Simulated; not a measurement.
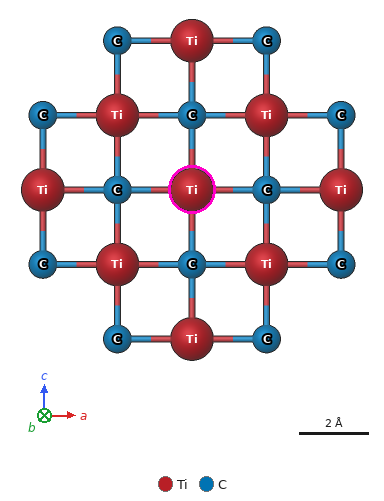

Perfect TiC. A ball-and-stick model of the atoms within 6.0 Å of one point, in a slice 3.4 Å thick across the line of sight, seen along the b axis.

The calculation used DFT PBE, scalar-relativistic, plane waves, PAW. Settings: plane-wave cutoff 420 eV; k-point mesh 4 × 4 × 4; occupations gaussian; smearing width 0.1 eV; mesh shifted by (0.5, 0.5, 0.5); no spin polarisation. The cell is small and the k-mesh coarse, so the numbers are rough. The axes drawn are those of the host's conventional cell.

A titanium atom is replaced by germanium at the ringed place, in charge state 0. The supercell has 32 sites, and the atoms are relaxed at the host's cell.

### How do the neighbours respond?

In the host the Ti atom has 6 C at 2.17 Å; the Ge atom ends with 6 C at 2.17 Å. Of the host's atoms, a titanium atom moves furthest from its site, by 0.00 Å. At a tolerance of 0.02 Å the relaxed supercell has space group Im-3m.

The relaxed defect, seen from the same direction:

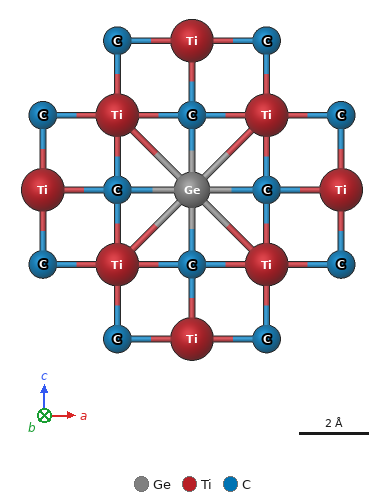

Wall-clock times with 32 atoms in the input, where recorded: PBE single point, 3.8 s; PBE relaxation, 7.7 s. They ran on 4 threads of Intel Xeon 6975P-C (Granite Rapids). The times give a sense of scale, and aren't a controlled comparison. The machines were shared, and the program was a development build.
